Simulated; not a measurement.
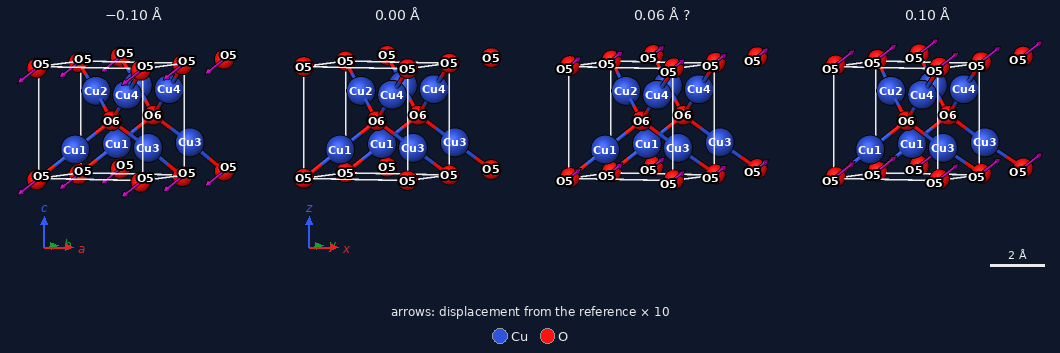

Solid Cu$_{2}$O (Pn-3m): O5 (one in each cell of 6 atoms) is moved along Cartesian [1 1 1], all else fixed. The picture is a ball-and-stick view of the cell of the calculation, repeated 1 × 2 × 1 with one cell outlined, seen from a free direction. Purple arrows: displacements from the reference.

The calculation used DFT PBEsol, scalar-relativistic, plane waves, PAW. Settings: plane-wave cutoff 420 eV; k-point mesh 8 × 8 × 8; occupations gaussian; smearing width 0.05 eV; no spin polarisation. Energies (free energies at the smearing named) are counted from the relaxed crystal.

```json
{"displacement (Å)": "−0.10", "energy change (meV/cell)": "77.0"}
{"displacement (Å)": "−0.08", "energy change (meV/cell)": "50.9"}
{"displacement (Å)": "−0.06", "energy change (meV/cell)": "29.5"}
{"displacement (Å)": "−0.04", "energy change (meV/cell)": "13.5"}
{"displacement (Å)": "−0.02", "energy change (meV/cell)": "3.5"}
{"displacement (Å)": "0.00", "energy change (meV/cell)": "0.0"}
{"displacement (Å)": "0.04", "energy change (meV/cell)": "15.3"}
{"displacement (Å)": "0.06", "energy change (meV/cell)": "?"}
{"displacement (Å)": "0.08", "energy change (meV/cell)": "65.5"}
{"displacement (Å)": "0.10", "energy change (meV/cell)": "105.7"}
```

Fill in the missing row.

Answer. A straight line between the two neighbours gives 40.4 meV/cell. A cubic through the four nearest rows (0.00, 0.04, 0.08, 0.10) gives, with Lagrange weights, (−0.0500)(0.0) + (0.5000)(15.3) + (0.7500)(65.5) + (−0.2000)(105.7) = 35.6 meV/cell. The calculation gives 35.6 meV/cell, so the cubic is right to the digits shown and the straight line 4.8 meV/cell too high, as the curve bends upwards here.

The whole profile:

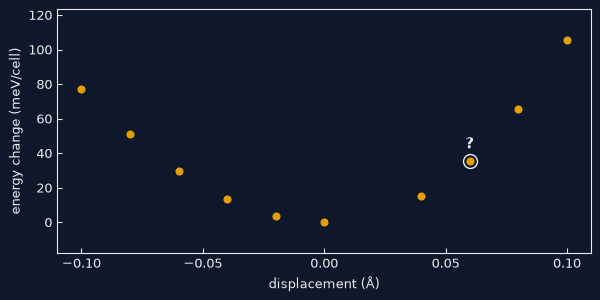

Time and hardware: 10 of the runs behind this (PBEsol single point; inputs of 6 atoms) took 8.2 to 25 s of wall time each (median 21 s), on one thread of virtual AMD Turin (Zen 5). Launch command: `dft run input.yaml --threads 1 --pin off --max-ram 2560MiB --backend cpu --events-out ev --progress --plain --runs-dir out`. The hosts were shared, so the times are rough. The program was a development build.
